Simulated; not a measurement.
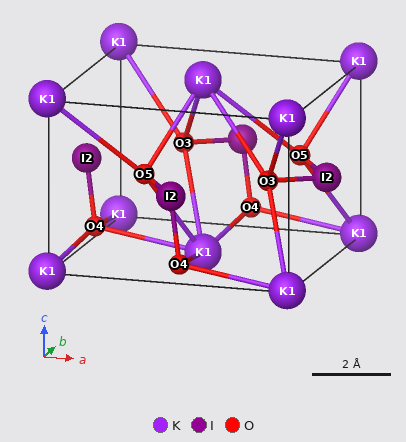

Fig. 1: The structure (ball-and-stick view of the cell 2 times as large as that of the calculation, set on its symmetry axes, seen slightly off an axis; atoms are numbered from 1 in the order of the input). An atom can appear more than once, as a periodic image.

**Band-structure calculation of KIO3 (part 1 of 2)**

KIO3 (5 atoms in the cell), computed with DFT, HSE06, plane waves, PAW, no spin polarisation (unnamed code).

The structure derives from an entry of the Crystallography Open Database. The geometry comes from this level: r2SCAN (a point of a series of strains). It belongs to a series of runs on one base structure; here: uniaxial_y strain +4.5%. Figures and captions count atoms from 1; the log counts them from 0 in places.

What the program printed
```
Warning: output.stress: scf.convergence.dr2_threshold = 1e-7 eV (the SCF's general default) is looser than the 5e-10 eV advised for a printed stress (1e-10 eV for each atom of the cell: 5). What an SCF threshold leaves in a stress goes as its square root, and in the free energy as the threshold itself, and one threshold admits the most on a small cell: of the crystals measured, under no hybrid functional and no lock of the moments, on runs that ended without the residual-converged pass, on stresses that held no estimate of that error, the worst erred by over 100 MPa in a component at 1e-7 eV an atom and by under 5 at 1e-10. Set scf.convergence.dr2_threshold to 5e-10 eV or tighter. The threshold is an SCF's pass mark: one that does not reach it within its budget of iterations ends unconverged, or closes short of it on a stop that the run arms, and scf.convergence.dr2_threshold's page says what that costs each kind of run
Warning: output.stress: scf.exx.energy_threshold = 1e-6 eV is looser than the 5e-8 eV advised for a stress under a hybrid functional (1e-8 eV for each atom of the cell: 5). Every SCF of the exchange loop can meet its threshold on dr2 while the loop round them stops early: no threshold on dr2 bounds what that leaves in the stress. Set scf.exx.energy_threshold to 5e-8 eV or tighter. The threshold is the loop's pass mark: a loop that does not reach it within its budget of cycles ends unconverged, and scf.exx.energy_threshold's page has the law
scf.n_extra_bands = 5 over 22 filled bands (N_el = 44.0): the run solves 27 bands
Engine: dft, aarch64-unknown-linux-gnu
Pseudopotentials: kind: paw
Pseudopotential: K, paw, valence charge 9, recommended cutoff 420 eV (normal), K.paw
Pseudopotential: I, paw, valence charge 17, recommended cutoff 420 eV (normal), I.paw
Pseudopotential: O, paw, valence charge 6, recommended cutoff 420 eV (normal), O.paw
Functional definition: HSE06
  parameter a = 0.25
  parameter omega = 0.11/bohr
  exchange = pbe_x - a*pbe_x_sr(omega) + a*exact_x_sr(omega)
  correlation = pbe_c
davidson cushion auto → on  (no smearing: the cushion is to keep the highest requested band from converging to the state above it; pin scf.eigensolver.cushion to override)
Crystal: 5 atoms, lattice volume = 93.328 Å³
Basis set: ecut = 420 eV, 1833 PW (Γ), exchange–correlation on 64×64×64 points (8 copies of the dense FFT grid, shifted against one another)
Bands: 27, of which v1, the nominal top of the filled ones, is band 22 counted from 1 (21 counted from 0)
Symmetry: 2 space group operations
Space group: Cm (ITA 8), of the structure as read, at distance tolerance 4.5e-5 Å
k-points: 24 of 64 (time reversal used)
Non-local potential: K, projectors of the file, l = 0: 3, l = 1: 2, l = 2: 2
Non-local potential: I, projectors of the file, l = 0: 2, l = 1: 2, l = 2: 2, l = 3: 2
Non-local potential: O, projectors of the file, l = 0: 2, l = 1: 2, l = 2: 1
PAW form: soft (Blöchl's): semilocal exchange-correlation on the pseudo side does not see the compensation charge
PAW frozen core: K, regenerated for the run's functional, and the local potential with it (the file was generated under x = pbe(κ = 0.804, μ = 0.2195149727645171), c = pbe(β = 0.06672455060314922))
PAW frozen core: I, regenerated for the run's functional, and the local potential with it (the file was generated under x = pbe(κ = 0.804, μ = 0.2195149727645171), c = pbe(β = 0.06672455060314922))
PAW frozen core: O, regenerated for the run's functional, and the local potential with it (the file was generated under x = pbe(κ = 0.804, μ = 0.2195149727645171), c = pbe(β = 0.06672455060314922))
PAW one-centre angular grid: K, 110 points (default); XC on 64 Gauss nodes
PAW one-centre angular grid: I, 590 points (default); XC on 96 Gauss nodes
PAW one-centre angular grid: O, 110 points (default); XC on 96 Gauss nodes
Initial density: superposition of atomic densities (neutral atoms: chi_scale 0, normalization atom), corrected by the library's trained network
Initial wavefunctions: pseudopotential atomic-orbital guess
Functional: x = pbe(κ = 0.804, μ = 0.2195149727645171), c = pbe(β = 0.06672455060314922), warm-up for x = pbe(κ = 0.804, μ = 0.2195149727645171) + 0.25 (exact − pbe) at short range (hse, ω = 0.20786987370883472 Å⁻¹), c = pbe(β = 0.06672455060314922); HSE06 as pw.x's `hse` composes it (authors' and Libxc's form: `xc: wpbeh`)
SCF iter   1: F=—  HF=-10750.128274 eV  |F-HF|=—  |Δ(HF+E_count)|=         —  Δρ=2.72e-3  dr2=3.18e-3  ethr=1.77e-3  ⟨swp⟩=12.6  Hψ=3228  notcnv=0
preconditioner: auto → none  [insulator: Δε(μ)=2.889 eV  Ē_g=13.937 eV  n_scr=22 (ndim 8)  ℏωp=21.7 eV  f_vac=0.117]
SCF iter   2: F=-10750.130444 eV  HF=-10750.130327 eV  |F-HF|=1.18e-4  |Δ(HF+E_count)|=   2.05e-3  Δρ=1.42e-3  dr2=8.19e-4  ethr=7.24e-6  ⟨swp⟩=5.9  Hψ=2426  notcnv=0  defer=6
SCF 1 stopped early in 2 iterations: F = -10750.130444 eV  dr2 = 8.19e-4
  greatest PAW one-centre occupation: 0.999 electrons in one spin orbital (limit 2), on the I atom at site 1 (counted from 0), in its partial waves of l = 2
Initial density: handed on by an earlier stage of this run
Initial wavefunctions: those handed on with the density
Functional: x = pbe(κ = 0.804, μ = 0.2195149727645171) + 0.25 (exact − pbe) at short range (hse, ω = 0.20786987370883472 Å⁻¹), c = pbe(β = 0.06672455060314922); HSE06 as pw.x's `hse` composes it (authors' and Libxc's form: `xc: wpbeh`)
Exchange kernel: α = 0.2500, screened, ω = 0.2079 Å⁻¹, Wigner–Seitz truncation, v(0) = 1042.6827 eV·Å³, q-mesh 4×4×4, nearest image of the exchange supercell L = 18.02 Å, pair-density grid 24×24×24, without the augmentation charges, whose exchange is taken in its separable form by FFT convolution over the k-point mesh (sized by the pseudopotential files, 32×32×32 at the most), smooth part of the exact exchange by density-matrix convolution
Frozen-core exchange: fock
SCF iter   1: F=—  HF=-10754.423511 eV  |F-HF|=—  |Δ(HF+E_count)|=         —  Δρ=8.30e-3  dr2=7.01e-2  ethr=1.86e-5  ⟨swp⟩=7.5  Hψ=3014  notcnv=0
preconditioner: auto → none  [insulator: Δε(μ)=3.973 eV  Ē_g=16.165 eV  n_scr=22 (ndim 8)  ℏωp=21.7 eV  f_vac=0.117]
SCF iter   2: F=—  HF=-10754.405588 eV  |F-HF|=—  |Δ(HF+E_count)|=   1.79e-2  Δρ=5.63e-3  dr2=1.42e-2  ethr=1.86e-5  ⟨swp⟩=4.0  Hψ=2291  notcnv=0
SCF iter   3: F=—  HF=-10754.419266 eV  |F-HF|=—  |Δ(HF+E_count)|=   1.37e-2  Δρ=2.82e-3  dr2=3.71e-3  ethr=1.86e-5  ⟨swp⟩=4.0  Hψ=1803  notcnv=0
SCF iter   4: F=—  HF=-10754.418212 eV  |F-HF|=—  |Δ(HF+E_count)|=   1.05e-3  Δρ=1.03e-3  dr2=6.90e-4  ethr=7.83e-6  ⟨swp⟩=2.1  Hψ=1442  notcnv=0
SCF iter   5: F=—  HF=-10754.418954 eV  |F-HF|=—  |Δ(HF+E_count)|=   7.42e-4  Δρ=5.82e-4  dr2=2.84e-4  ethr=1.18e-6  ⟨swp⟩=3.8  Hψ=1677  notcnv=0  defer=3
iter 6 solved again at ethr=5.69e-9 eV; its pass at ethr=5.79e-7 eV (dr2=2.50e-6 eV) is discarded
SCF iter   6: F=-10754.418876 eV  HF=-10754.418879 eV  |F-HF|=2.42e-6  |Δ(HF+E_count)|=   7.49e-5  Δρ=7.95e-5  dr2=4.01e-6  ethr=5.69e-9  ⟨swp⟩=4.3  Hψ=3637  notcnv=0  defer=4
SCF 2 stopped early in 6 iterations: F = -10754.418876 eV  dr2 = 4.01e-6
  Residual-converged pass: ⟨swp⟩=4.0  Hψ=1933  notcnv=0  max |occ|·‖R‖ = 6.1e-6 eV (tolerance 6.7e-6 eV)  dr2=4.06e-6  dr2_onsite=3.92e-7  max |Δocc| = 0.0e0
hybrid outer 1: dexx = +2.055e-2 eV, tail = 1.90e-4 eV
Exchange kernel: α = 0.2500, screened, ω = 0.2079 Å⁻¹, Wigner–Seitz truncation, v(0) = 1042.6827 eV·Å³, q-mesh 4×4×4, nearest image of the exchange supercell L = 18.02 Å, pair-density grid 24×24×24, without the augmentation charges, whose exchange is taken in its separable form by FFT convolution over the k-point mesh (sized by the pseudopotential files, 32×32×32 at the most), smooth part of the exact exchange by density-matrix convolution
Frozen-core exchange: fock
SCF iter   1: F=—  HF=-10754.419039 eV  |F-HF|=—  |Δ(HF+E_count)|=         —  Δρ=1.05e-4  dr2=4.21e-6  ethr=2.16e-6  ⟨swp⟩=2.9  Hψ=1467  notcnv=0
preconditioner: auto → none  [insulator: Δε(μ)=3.980 eV  Ē_g=16.142 eV  n_scr=22 (ndim 8)  ℏωp=21.7 eV  f_vac=0.131]
SCF iter   2: F=—  HF=-10754.419040 eV  |F-HF|=—  |Δ(HF+E_count)|=   7.44e-7  Δρ=4.07e-5  dr2=8.39e-7  ethr=9.00e-9  ⟨swp⟩=4.6  Hψ=2309  notcnv=0
SCF iter   3: F=—  HF=-10754.419040 eV  |F-HF|=—  |Δ(HF+E_count)|=   4.07e-8  Δρ=2.59e-5  dr2=8.00e-7  ethr=1.35e-9  ⟨swp⟩=3.6  Hψ=1851  notcnv=0
SCF iter   4: F=—  HF=-10754.419040 eV  |F-HF|=—  |Δ(HF+E_count)|=   1.32e-7  Δρ=4.80e-6  dr2=2.18e-7  ethr=1.26e-9  ⟨swp⟩=3.0  Hψ=1651  notcnv=0
SCF iter   5: F=—  HF=-10754.419041 eV  |F-HF|=—  |Δ(HF+E_count)|=   1.33e-6  Δρ=1.28e-5  dr2=7.31e-8  ethr=2.57e-11  ⟨swp⟩=6.8  Hψ=2850  notcnv=0  defer=15
SCF iter   6: F=—  HF=-10754.419041 eV  |F-HF|=—  |Δ(HF+E_count)|=   2.39e-8  Δρ=1.60e-6  dr2=7.58e-9  ethr=2.57e-11  ⟨swp⟩=4.2  Hψ=2146  notcnv=0
SCF iter   7: F=—  HF=-10754.419041 eV  |F-HF|=—  |Δ(HF+E_count)|=   4.25e-8  Δρ=3.07e-6  dr2=3.79e-9  ethr=1.53e-12  ⟨swp⟩=6.7  Hψ=2670  notcnv=0  defer=21  reapply=1
SCF iter   8: F=-10754.419041 eV  HF=-10754.419041 eV  |F-HF|=1.80e-10  |Δ(HF+E_count)|=  9.26e-10  Δρ=1.02e-6  dr2=3.03e-10  ethr=1.53e-12  ⟨swp⟩=6.1  Hψ=2208  notcnv=0  defer=23
SCF 3 converged in 8 iterations: F = -10754.419041 eV  dr2 = 3.03e-10
  Residual-converged pass: ⟨swp⟩=2.6  Hψ=1336  notcnv=0  max |occ|·‖R‖ = 7.0e-7 eV (tolerance 7.0e-7 eV)  dr2=3.03e-10  dr2_onsite=2.87e-11  max |Δocc| = 0.0e0
hybrid outer 2: dexx = +1.921e-6 eV, tail = 4.98e-8 eV, Δε = 2.16e-3 eV (about 7.09e-5 eV left of the loop's levels), ΔF = 1.96e-2 eV/Å (tail 2.96e-3)
Exchange kernel: α = 0.2500, screened, ω = 0.2079 Å⁻¹, Wigner–Seitz truncation, v(0) = 1042.6827 eV·Å³, q-mesh 4×4×4, nearest image of the exchange supercell L = 18.02 Å, pair-density grid 24×24×24, without the augmentation charges, whose exchange is taken in its separable form by FFT convolution over the k-point mesh (sized by the pseudopotential files, 32×32×32 at the most), smooth part of the exact exchange by density-matrix convolution
Frozen-core exchange: fock
SCF iter   1: F=—  HF=-10754.419041 eV  |F-HF|=—  |Δ(HF+E_count)|=         —  Δρ=3.82e-6  dr2=3.81e-9  ethr=5.65e-10  ⟨swp⟩=5.7  Hψ=1650  notcnv=0
SCF iter   2: F=-10754.419041 eV  HF=-10754.419041 eV  |F-HF|=1.46e-11  |Δ(HF+E_count)|=  9.70e-10  Δρ=6.26e-7  dr2=3.35e-10  ethr=7.97e-12  ⟨swp⟩=4.1  Hψ=1896  notcnv=0  defer=3
SCF 4 converged in 2 iterations: F = -10754.419041 eV  dr2 = 3.35e-10
  Residual-converged pass: ⟨swp⟩=3.0  Hψ=1764  notcnv=0  max |occ|·‖R‖ = 6.2e-7 eV (tolerance 6.4e-7 eV)  dr2=3.36e-10  dr2_onsite=4.15e-11  max |Δocc| = 0.0e0
```

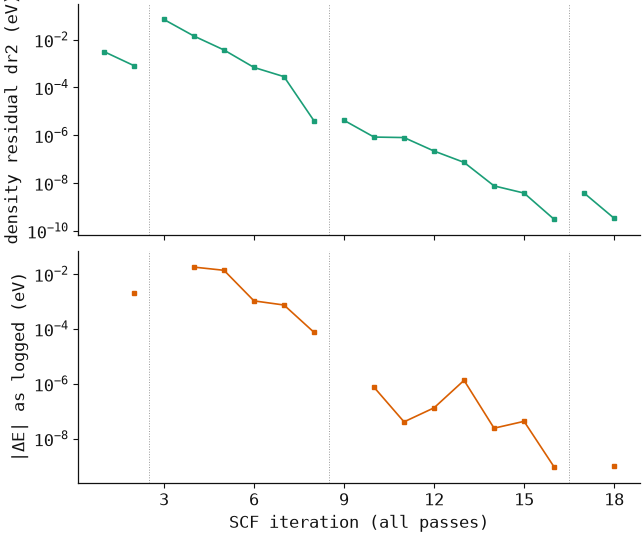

Fig. 2: Convergence of the self-consistent field: density residual dr2 and size of the energy change against the SCF iteration. The run starts with a semilocal functional; after that each stretch between dotted lines is one SCF of the hybrid functional between two exact rebuilds of the exchange operator by the outer loop. Early passes are stopped at a loose threshold. The passes take 2, 6, 8 and 2 iterations.

```
hybrid outer 3: dexx = +1.146e-9 eV, tail = 7.96e-10 eV, Δε = 4.74e-5 eV (about 9.03e-6 eV left of the loop's levels), ΔF = 7.47e-5 eV/Å (tail 3.77e-4)
NSCF: frozen V_eff on 8 k-points
hybrid SCF converged: 3 outer / 16 inner (+2 warm-up), last move |dexx| = 1.15e-9 eV, tail = 7.96e-10 eV
Stability not checked: this state was not tested for a lower state beside it, because the functional holds exact exchange (a hybrid, or Hartree-Fock), whose exchange loop this test does not read (fock_operator; see scf.lower_state_search)
Free energy (F): -10754.419041 eV
Frozen-core exchange: fock
Harris-Foulkes:  -10754.419041 eV  (|F-HF|=1.46e-11)
Internal energy: -10754.419041 eV  (E = F + TS)
E sigma→0 (E₀):  -10754.419041 eV
Fermi energy:    3.880397 eV
--- Per-component energies (eV) ---
  E_band       = -656.518756
  E_kinetic    = 972.162678
  E_local      = -4054.585752  (includes V_loc(G=0)·N_el)
  E_nonlocal   = 61.608436
  E_hartree    = 1790.610075
  E_xc         = -389.117016
  E_vxc        = -458.797540  (∫ρ·V_xc dr)
  E_exx        = -131.884515  (= α·E_x^exact, valence–valence)
  E_paw        = -6039.274775  (= ΣΔE_a)
  E_vpaw       = -494.364992  (= ΣTr[D̂ρ^β])
  E_aug_tail   = 0.007274  (compensation charges beyond the density's cutoff)
  E_ewald      = -2963.366819
  E_core_change = -0.578628  (= ΣΔE_core)
  E_smearing   = -0.000000  (= −TS)
  E_closure    = 0.000000  (closes the sum)
  Σ components = -10754.419041   (vs F -10754.419041, Δ=0.00e0)
```

The HSE06 single point behind this (5 atoms in its input) took 2.1 min of wall time on 4 threads of Arm Neoverse N1, with a peak memory of 1.9 GiB. Command: `dft run input.yaml --threads 4 --pin off --max-ram 4608MiB --backend cpu --events-out ev --progress --plain --runs-dir out`. The host was shared, so the time is rough. The unnamed code was a development build.
